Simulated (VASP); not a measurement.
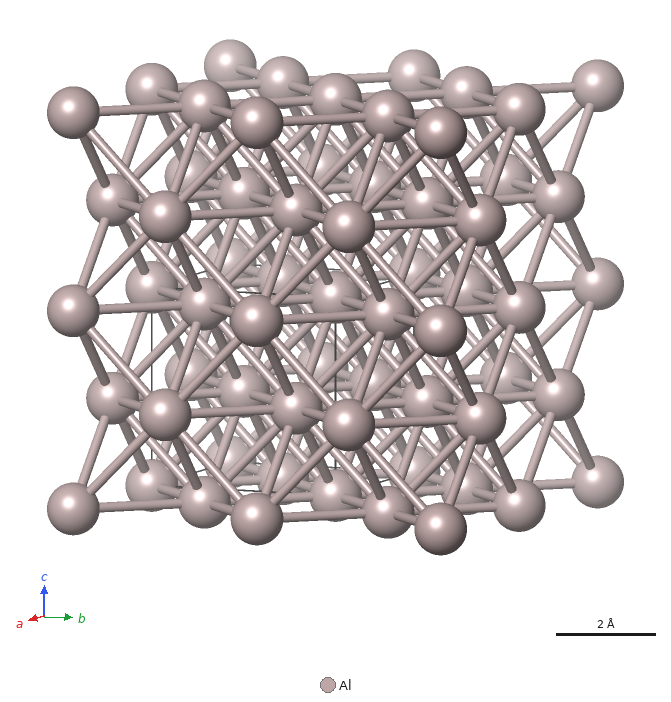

The structure as given in the input (ball-and-stick view of the cell 4 times as large as that of the calculation, set on its symmetry axes, repeated 2 × 2 × 2, seen slightly off an axis). Near neighbours in the crystal (not all of them lie inside the picture): Al has 12 Al at 2.86 Å.

**Geometry relaxation, with input and output: Al**

- system: Al (Fm-3m, 1 atom in the cell)
- method: Kohn-Sham DFT of a periodic cell, PBE, VASP PAW PBE potentials, materialsproject, no spin polarisation (VASP 6.6.1)

The structure derives from an entry of the Crystallography Open Database.

OSZICAR:
```
N       E                     dE             d eps       ncg     rms          rms(c)
DAV:   1    -0.107774706207E+01   -0.10777E+01   -0.99335E+02   560   0.394E+02
DAV:   2    -0.375537541253E+01   -0.26776E+01   -0.25373E+01   725   0.331E+01
DAV:   3    -0.377802252648E+01   -0.22647E-01   -0.22644E-01   770   0.393E+00
DAV:   4    -0.377808430407E+01   -0.61778E-04   -0.61777E-04   755   0.206E-01
DAV:   5    -0.377808474380E+01   -0.43973E-06   -0.43987E-06   745   0.139E-02    0.129E+00
RMM:   6    -0.376516046347E+01    0.12924E-01   -0.13083E-03   560   0.309E-01    0.756E-01
RMM:   7    -0.375573387631E+01    0.94266E-02   -0.41684E-03   560   0.529E-01    0.122E-01
RMM:   8    -0.375574464551E+01   -0.10769E-04   -0.13554E-04   560   0.120E-01    0.222E-02
RMM:   9    -0.375574646183E+01   -0.18163E-05   -0.23470E-05   560   0.459E-02    0.120E-02
RMM:  10    -0.375574641850E+01    0.43335E-07   -0.57829E-06   555   0.246E-02
   1 F= -.37557464E+01 E0= -.37537416E+01  d E =-.375575E+01
       N       E                     dE             d eps       ncg     rms          rms(c)
DAV:   1    -0.375589993150E+01   -0.15347E-03   -0.23828E-03   700   0.312E-01    0.354E-02
RMM:   2    -0.375589025124E+01    0.96803E-05   -0.13760E-05   545   0.356E-02    0.157E-02
RMM:   3    -0.375588406723E+01    0.61840E-05   -0.39561E-06   552   0.166E-02    0.566E-03
RMM:   4    -0.375588414547E+01   -0.78237E-07   -0.91224E-07   335   0.925E-03
   2 F= -.37558841E+01 E0= -.37538847E+01  d E =-.137727E-03
       N       E                     dE             d eps       ncg     rms          rms(c)
DAV:   1    -0.375588938386E+01   -0.53166E-05   -0.57806E-05   735   0.470E-02    0.899E-03
RMM:   2    -0.375588897093E+01    0.41294E-06   -0.20812E-07   302   0.537E-03
   3 F= -.37558890E+01 E0= -.37538886E+01  d E =-.142552E-03
```

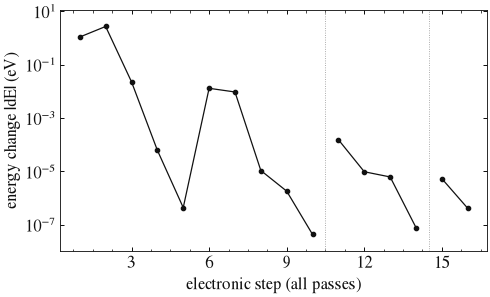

Convergence of the self-consistent field: energy change |dE| against the electronic step. Each stretch between dotted lines is the SCF of one geometry step of a relaxation. The 3 ionic steps take 2 to 10 electronic steps each. The density is held fixed in the first few steps, and dE rises again when its update begins.

Parts of OUTCAR:
```
PREC = Accurate
   ENCUT = 600
   EDIFF = 1E-6
   ISMEAR = -1
   LREAL = F
   LASPH = T
   NELM = 60
   ISIF = 3
   GGA = PE
   IBRION = 2
   NSW = 60
   EDIFFG = -0.005

 ion  position               nearest neighbor table
   1  0.000  0.000  0.000-

  LATTYP: Found a face centered cubic cell.
 ALAT       =     4.0496100000

  Lattice vectors:

 A1 = (   0.0000000000,   2.0248050000,   2.0248050000)
 A2 = (   2.0248050000,   0.0000000000,   2.0248050000)
 A3 = (   2.0248050000,   2.0248050000,   0.0000000000)

Analysis of symmetry for initial positions (statically):
=====================================================================
 Subroutine PRICEL returns:
 Original cell was already a primitive cell.

 Routine SETGRP: Setting up the symmetry group for a
 face centered cubic supercell.

 Subroutine GETGRP returns: Found 48 space group operations
 (whereof 48 operations were pure point group operations)
 out of a pool of 48 trial point group operations.

The static configuration has the point symmetry O_h .

Analysis of symmetry for dynamics (positions and initial velocities):
=====================================================================
 Subroutine PRICEL returns:
 Original cell was already a primitive cell.

 Routine SETGRP: Setting up the symmetry group for a
 face centered cubic supercell.

 Subroutine GETGRP returns: Found 48 space group operations
 (whereof 48 operations were pure point group operations)
 out of a pool of 48 trial point group operations.

The dynamic configuration has the point symmetry O_h .

 Subroutine INISYM returns: Found 48 space group operations
 (whereof 48 operations are pure point group operations),
 and found     1 'primitive' translations

----------------------------------------------------------------------------------------

                                     Primitive cell

  volume of cell :      16.6027

  direct lattice vectors                    reciprocal lattice vectors
     0.000000000  2.024805000  2.024805000    -0.246937359  0.246937359  0.246937359
     2.024805000  0.000000000  2.024805000     0.246937359 -0.246937359  0.246937359
     2.024805000  2.024805000  0.000000000     0.246937359  0.246937359 -0.246937359

  length of vectors
     2.863506692  2.863506692  2.863506692     0.427708053  0.427708053  0.427708053

  position of ions in fractional coordinates (direct lattice)
     0.000000000  0.000000000  0.000000000

  ion indices of the primitive-cell ions
   primitive index   ion index
                 1           1

----------------------------------------------------------------------------------------

 KPOINTS: Automatic mesh

Automatic generation of k-mesh.
 Grid dimensions read from file:
 generate k-points for:   11   11   11

 Generating k-lattice:

  Cartesian coordinates                     Fractional coordinates (reciprocal lattice)
    -0.022448851  0.022448851  0.022448851     0.090909091  0.000000000  0.000000000
     0.022448851 -0.022448851  0.022448851     0.000000000  0.090909091  0.000000000
     0.022448851  0.022448851 -0.022448851     0.000000000  0.000000000  0.090909091

  Length of vectors
     0.038882550  0.038882550  0.038882550

  Shift w.r.t. Gamma in fractional coordinates (k-lattice)
     0.000000000  0.000000000  0.000000000

 Subroutine IBZKPT returns following result:
 ===========================================

 Found     56 irreducible k-points:

 Following reciprocal coordinates:
            Coordinates               Weight
  0.000000  0.000000  0.000000      1.000000
  0.090909  0.000000  0.000000      8.000000
  0.181818  0.000000  0.000000      8.000000
  0.272727  0.000000  0.000000      8.000000
  0.363636  0.000000  0.000000      8.000000
  0.454545  0.000000  0.000000      8.000000
  0.090909  0.090909  0.000000      6.000000
  0.181818  0.090909  0.000000     24.000000
  0.272727  0.090909  0.000000     24.000000
  0.363636  0.090909  0.000000     24.000000
  0.454545  0.090909  0.000000     24.000000
 -0.454545  0.090909  0.000000     24.000000
 -0.363636  0.090909  0.000000     24.000000
 -0.272727  0.090909  0.000000     24.000000
 -0.181818  0.090909  0.000000     24.000000
 -0.090909  0.090909  0.000000     12.000000
  0.181818  0.181818  0.000000      6.000000
  0.272727  0.181818  0.000000     24.000000
  0.363636  0.181818  0.000000     24.000000
  0.454545  0.181818  0.000000     24.000000
 -0.454545  0.181818  0.000000     24.000000
 -0.363636  0.181818  0.000000     24.000000
 -0.272727  0.181818  0.000000     24.000000
 -0.181818  0.181818  0.000000     12.000000
 [... further k-points ...]
   k-points           NKPTS =     56   k-points in BZ     NKDIM =     56   number of bands    NBANDS=      5
   number of dos      NEDOS =    301   number of ions     NIONS =      1
   total plane-waves  NPLWV =  13824
   dimension x,y,z NGX =    24 NGY =   24 NGZ =   24
   dimension x,y,z NGXF=    48 NGYF=   48 NGZF=   48
   ions per type =               1
   NGX,Y,Z   is equivalent  to a cutoff of  13.93, 13.93, 13.93 a.u.
   NGXF,Y,Z  is equivalent  to a cutoff of  27.87, 27.87, 27.87 a.u.
 SYSTEM =  unknown system
   PREC   = accura    normal or accurate (medium, high low for compatibility)
   ISTART =      0    job   : 0-new  1-cont  2-samecut
   ICHARG =      2    charge: 1-file 2-atom 10-const
   ISPIN  =      1    spin polarized calculation?
   LNONCOLLINEAR =      F non collinear calculations
   LSORBIT =      F    spin-orbit coupling
   LASPH  =      T    aspherical Exc in radial PAW
   ENCUT  =  600.0 eV  44.10 Ry    6.64 a.u.   5.72  5.72  5.72*2*pi/ulx,y,z
   NELM   =     60;   NELMIN=  2; NELMDL= -5     # of ELM steps
   EDIFF  = 0.1E-05   stopping-criterion for ELM
   LREAL  =      F    real-space projection
   EDIFFG = -.5E-02   stopping-criterion for IOM
   NSW    =     60    number of steps for IOM
   IBRION =      2    ionic relax: 0-MD 1-quasi-New 2-CG
   NFREE  =      1    steps in history (QN), initial steepest desc. (CG)
   ISIF   =      3    stress and relaxation
   ISYM   =      2    0-nonsym 1-usesym 2-fastsym
   POTIM  = 0.5000    time-step for ionic-motion
   TEBEG  =    0.0;   TEEND  =   0.0 temperature during run
   PSTRESS=    0.0 pullay stress
   NELECT =       3.0000    total number of electrons
   NUPDOWN=      -1.0000    fix difference up-down
   EMIN   =  10.00;   EMAX   =-10.00  energy-range for DOS
   EFERMI =   0.00;   METHOD = LEGACY
   ISMEAR =    -1;   SIGMA  =   0.05  broadening in eV -4-tet -1-fermi 0-gaus
   EFERMI_NEDOS =   21; number of points for ismear=-14 and -15
   IALGO  =     68    algorithm
   IMIX   =      4    mixing-type and parameters
     AMIX     =   0.40;   BMIX     =  1.00
     AMIX_MAG =   1.60;   BMIX_MAG =  1.00
  volume/ion in A,a.u.               =      16.60       112.04
  Fermi-wavevector in a.u.,A,eV,Ry     =   0.925526  1.748991 11.654733  0.856599
  Thomas-Fermi vector in A             =   2.051390
   LORBIT       =      0    0 simple, 1 ext, 2 COOP (PROOUT), +10 PAW based schemes
   GGA     = PE    functional components
   LHFCALC =     F    Hartree Fock is set to
   AEXX    =    0.0000 exact exchange contribution
   IVDW    =     0    specifies the selected vdW correction
   LEPSILON=     F    determine dielectric tensor
   LRPA    =     F    only Hartree local field effects (RPA)
 conjugate gradient relaxation of ions
 non-spin polarized calculation
 RMM-DIIS sequential band-by-band and
  energy-cutoff  :      600.00
  volume of cell :       16.60
 maximum number of plane-waves:       564
   NGX = 11   NGY = 11   NGZ = 11

--------------------------------------- Ionic step        1  -------------------------------------------

 number of electron       3.0000000 magnetization

 Free energy of the ion-electron system (eV)
  ---------------------------------------------------
  ext. energy  EPLUGINS =         0.00000000
  ---------------------------------------------------
  free energy    TOTEN  =        -3.75574642 eV

  energy without entropy =       -3.75173685  energy(sigma->0) =       -3.75374163

------------------------ aborting loop because EDIFF is reached ----------------------------------------

  FORCE on cell =-STRESS in cart. coord.  units (eV):
  Direction    XX          YY          ZZ          XY          YZ          ZX
  --------------------------------------------------------------------------------------
  -------------------------------------------------------------------------------------
  Total       -0.0480956     -0.0480956     -0.0480956      0.0000000      0.0000000     -0.0000000
  in kB       -4.6412673     -4.6412673     -4.6412673      0.0000000      0.0000000     -0.0000000
  external PRESSURE =      -4.6412673 kB  Pullay stress =       0.0000000 kB

 VOLUME and BASIS-vectors are now :
 -----------------------------------------------------------------------------
  energy-cutoff  :      600.00
  volume of cell :       16.60
      direct lattice vectors                 reciprocal lattice vectors
     0.000000000  2.024805000  2.024805000    -0.246937359  0.246937359  0.246937359
     2.024805000  0.000000000  2.024805000     0.246937359 -0.246937359  0.246937359
     2.024805000  2.024805000  0.000000000     0.246937359  0.246937359 -0.246937359

 POSITION                                       TOTAL-FORCE (eV/Angst)
 -----------------------------------------------------------------------------------
      0.00000      0.00000      0.00000         0.000000      0.000000      0.000000
 -----------------------------------------------------------------------------------
    total drift:                               -0.000000      0.000000      0.000000

  FREE ENERGIE OF THE ION-ELECTRON SYSTEM (eV)
  ---------------------------------------------------
  free  energy   TOTEN  =        -3.7557464185 eV

  energy  without entropy=       -3.7517368466  energy(sigma->0) =       -3.75374163

--------------------------------------- Ionic step        2  -------------------------------------------

 number of electron       3.0000000 magnetization

------------------------ aborting loop because EDIFF is reached ----------------------------------------

  FORCE on cell =-STRESS in cart. coord.  units (eV):
  Direction    XX          YY          ZZ          XY          YZ          ZX
  --------------------------------------------------------------------------------------
  -------------------------------------------------------------------------------------
  Total        0.0087973      0.0087973      0.0087973     -0.0000000     -0.0000000      0.0000000
  in kB        0.8548849      0.8548849      0.8548849     -0.0000000     -0.0000000      0.0000000
  external PRESSURE =       0.8548849 kB  Pullay stress =       0.0000000 kB

 VOLUME and BASIS-vectors are now :
 -----------------------------------------------------------------------------
  energy-cutoff  :      600.00
  volume of cell :       16.49
      direct lattice vectors                 reciprocal lattice vectors
     0.000000000  2.020106924  2.020106924    -0.247511651  0.247511651  0.247511651
     2.020106924  0.000000000  2.020106924     0.247511651 -0.247511651  0.247511651
     2.020106924  2.020106924  0.000000000     0.247511651  0.247511651 -0.247511651

 POSITION                                       TOTAL-FORCE (eV/Angst)
 -----------------------------------------------------------------------------------
      2.02011      2.02011      0.00000         0.000000      0.000000      0.000000
 -----------------------------------------------------------------------------------
    total drift:                               -0.000000     -0.000000     -0.000000

  FREE ENERGIE OF THE ION-ELECTRON SYSTEM (eV)
  ---------------------------------------------------
  free  energy   TOTEN  =        -3.7558841455 eV

  energy  without entropy=       -3.7518852489  energy(sigma->0) =       -3.75388470

--------------------------------------- Ionic step        3  -------------------------------------------

 number of electron       3.0000000 magnetization

 Free energy of the ion-electron system (eV)
  ---------------------------------------------------
  ext. energy  EPLUGINS =         0.00000000
  ---------------------------------------------------
  free energy    TOTEN  =        -3.75588897 eV

  energy without entropy =       -3.75188829  energy(sigma->0) =       -3.75388863

 E-fermi :   8.0082     XC(G=0): -10.1956     alpha+bet :-14.8716

 val. band max:        7.9991073601   @ k =  -0.4545   0.3636   0.0000
 cond. band min:       8.0296523538   @ k =   0.4545   0.1818   0.0909
 fundamental gap:      0.0305449937
 Fermi energy:         8.0082270999

 k-point     1 :       0.0000    0.0000    0.0000
  band No.  band energies     occupation
      1      -3.1356      2.00000
      2      20.6139      0.00000
      3      20.6139      0.00000
      4      20.6139      0.00000
      5      22.1036      0.00000

 k-point     2 :       0.0909    0.0000    0.0000
  band No.  band energies     occupation
      1      -2.9111      2.00000
      2      17.6928      0.00000
      3      19.9739      0.00000
      4      19.9739      0.00000
      5      22.7673      0.00000

 k-point     3 :       0.1818    0.0000    0.0000
  band No.  band energies     occupation
      1      -2.2396      2.00000
      2      14.0386      0.00000
      3      19.2422      0.00000
      4      19.2422      0.00000
      5      22.5305      0.00000

 k-point     4 :       0.2727    0.0000    0.0000
  band No.  band energies     occupation
      1      -1.1275      2.00000
      2      10.6048      0.00000
      3      18.8336      0.00000
      4      18.8336      0.00000
      5      22.3209      0.00000

 k-point     5 :       0.3636    0.0000    0.0000
  band No.  band energies     occupation
      1       0.4151      2.00000
      2       7.4940      1.99993
      3      18.7902      0.00000
      4      18.7902      0.00000
      5      20.9149      0.00000

 [... the levels of 18 k-points are left out ...]

 k-point    24 :      -0.1818    0.1818    0.0000
  band No.  band energies     occupation
      1      -0.7587      2.00000
      2      11.8212      0.00000
      3      13.2751      0.00000
      4      19.8617      0.00000
      5      21.8871      0.00000

 [... further k-points ...]

------------------------ aborting loop because EDIFF is reached ----------------------------------------

  FORCE on cell =-STRESS in cart. coord.  units (eV):
  Direction    XX          YY          ZZ          XY          YZ          ZX
  --------------------------------------------------------------------------------------
  -------------------------------------------------------------------------------------
  Total        0.0006524      0.0006524      0.0006524     -0.0000000     -0.0000000      0.0000000
  in kB        0.0633279      0.0633279      0.0633279     -0.0000000     -0.0000000      0.0000000
  external PRESSURE =       0.0633279 kB  Pullay stress =       0.0000000 kB

 VOLUME and BASIS-vectors are now :
 -----------------------------------------------------------------------------
  energy-cutoff  :      600.00
  volume of cell :       16.51
      direct lattice vectors                 reciprocal lattice vectors
     0.000000000  2.020833384  2.020833384    -0.247422674  0.247422674  0.247422674
     2.020833384  0.000000000  2.020833384     0.247422674 -0.247422674  0.247422674
     2.020833384  2.020833384  0.000000000     0.247422674  0.247422674 -0.247422674

 POSITION                                       TOTAL-FORCE (eV/Angst)
 -----------------------------------------------------------------------------------
      0.00000      0.00000      0.00000        -0.000000      0.000000      0.000000
 -----------------------------------------------------------------------------------
    total drift:                               -0.000000      0.000000      0.000000

  FREE ENERGIE OF THE ION-ELECTRON SYSTEM (eV)
  ---------------------------------------------------
  free  energy   TOTEN  =        -3.7558889709 eV

  energy  without entropy=       -3.7518882879  energy(sigma->0) =       -3.75388863

 reached required accuracy - stopping structural energy minimisation
```

CONTCAR:
```
Al
   1.00000000000000
     0.0000000000000000    2.0208333844481259    2.0208333844481259
     2.0208333844481259    0.0000000000000000    2.0208333844481259
     2.0208333844481259    2.0208333844481259    0.0000000000000000
  Al
     1
Direct
     0.0000000000000000    0.0000000000000000    0.0000000000000000

  0.00000000E+00  0.00000000E+00  0.00000000E+00
```

Trajectory as extended XYZ (Å, eV, eV/Å), 3 frames, from step=0 to step=2:
```
1
Lattice="0.0000 2.0248 2.0248 2.0248 0.0000 2.0248 2.0248 2.0248 0.0000" Properties=species:S:1:pos:R:3:forces:R:3 step=0 energy=-3.75575
Al    0.0000    0.0000    0.0000    0.0000   0.0000   0.0000
1
Lattice="0.0000 2.0201 2.0201 2.0201 0.0000 2.0201 2.0201 2.0201 0.0000" Properties=species:S:1:pos:R:3:forces:R:3 step=1 energy=-3.75588
Al    2.0201    2.0201    0.0000    0.0000   0.0000   0.0000
1
Lattice="0.0000 2.0208 2.0208 2.0208 0.0000 2.0208 2.0208 2.0208 0.0000" Properties=species:S:1:pos:R:3:forces:R:3 step=2 energy=-3.75589
Al    0.0000    0.0000    0.0000    0.0000   0.0000   0.0000
```

The run was set up as follows.

INCAR:
```
PREC = Accurate ; ENCUT = 600
EDIFF = 1E-6 ; ISMEAR = -1
SIGMA = 0.05 ; LREAL = F
LASPH = T ; NELM = 60
ALGO = Fast ; ISIF = 3
LWAVE = F ; LCHARG = F
GGA = PE ; IBRION = 2
NSW = 60 ; EDIFFG = -0.005
```

KPOINTS:
```
Automatic mesh
0
Gamma
  11 11 11
```

POSCAR:
```
Al
1.0
    0.0000000000      2.0248050000      2.0248050000
    2.0248050000      0.0000000000      2.0248050000
    2.0248050000      2.0248050000      0.0000000000
Al
1
Direct
    0.0000000000      0.0000000000      0.0000000000
```

Launched with:
```bash
cat potpaw_PBE.64/Al/POTCAR > POTCAR
mpirun -np 1 vasp_std > vasp.out
```

Key numbers:

```csv
quantity,value
outcome,converged
space group (tolerance 0.01 Å),Fm-3m (225)
electrons treated,3
free energy,−3.7559 eV
Fermi energy,8.008 eV
gap on the k-point mesh,none (metallic)
pressure,0.01 GPa
final volume,16.51 Å³
largest force (length of the vector) at the end,under 0.001 eV/Å
final cell,"a = 2.858 Å, b = 2.858 Å, c = 2.858 Å, α = 60.00°, β = 60.00°, γ = 60.00°"
hardware,"1 thread of Intel Xeon (Sapphire Rapids), 176 GiB of memory available, shared host"
wall time,7.5 s
peak memory,0.13 GiB
```
